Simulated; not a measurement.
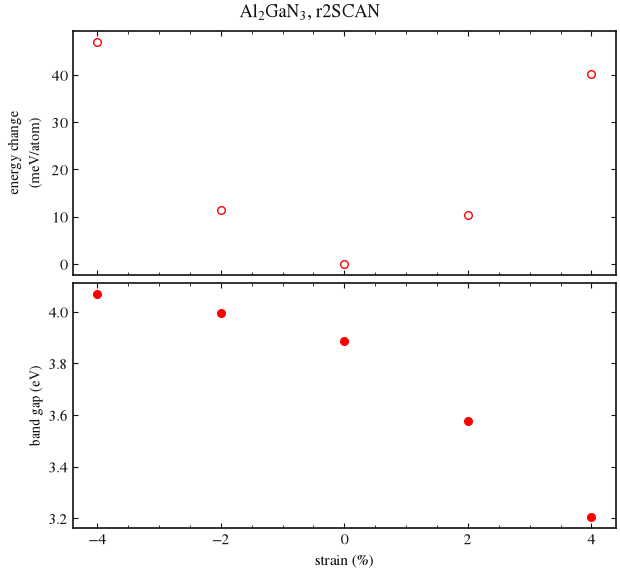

How it was computed, with an electronic-structure code: energy, stress and cell of a relaxed crystal along a series of strains, atoms and what the cell freedom names relaxed within the symmetry; plane waves with PAW datasets, Γ-centred k mesh; energies extrapolated to zero smearing. Level: r2SCAN, no spin polarisation.

wave cutoff 500 eV; k mesh 8×8×4; occupations Gaussian; smearing width 0.02 eV; strain kind biaxial in the ab plane; cell freedom length and tilt of c free.

Starting cell:
```xyz
12
Lattice="5.7374 -1.5656 0.0001 5.7374 1.5656 0.0001 -1.8953 0.0000 7.1670" Properties=species:S:1:pos:R:3 pbc="T T T"
Al   10.0966    0.0000    2.7902
Al    8.7276    0.0000    5.5672
Al    1.7167    0.0000    3.1856
Al    6.1427    0.0000    0.8112
Ga    3.0713    0.0000    0.4130
Ga    5.6278    0.0000    5.1727
N     1.3423    0.0000    1.3262
N     3.9096    0.0000    6.1109
N     8.4139    0.0000    3.6916
N     7.0647    0.0000    6.4611
N     0.0231    0.0000    4.0442
N     4.4870    0.0000    1.7436
```

Energy change and band gap against strain for Al₂GaN₃, space group Cm (No. 8).

The energy rises on both sides of the starting structure, which is therefore the lowest of these points. The energy change is 47.05 meV/atom at strain −4 % and 40.24 meV/atom at 4 %; the lowest computed point is at strain 0 % (0.00 meV/atom). The band gap stays open and runs from 4.067 eV at strain −4 % to 3.206 eV at 4 %.

Wall times with 12 atoms in the input: r2SCAN single point, 43 s; r2SCAN cell relaxation (4 runs), 4 to 4.5 min each. They ran on 2 threads of Arm Neoverse V2. Launch command: `dft run input.yaml --threads 2 --pin off --max-ram 5120MiB --backend cpu --events-out ev --progress --plain --runs-dir out`. The times give a sense of scale, and aren't a controlled comparison. The hosts were shared, so the times are rough. The program was a development build.
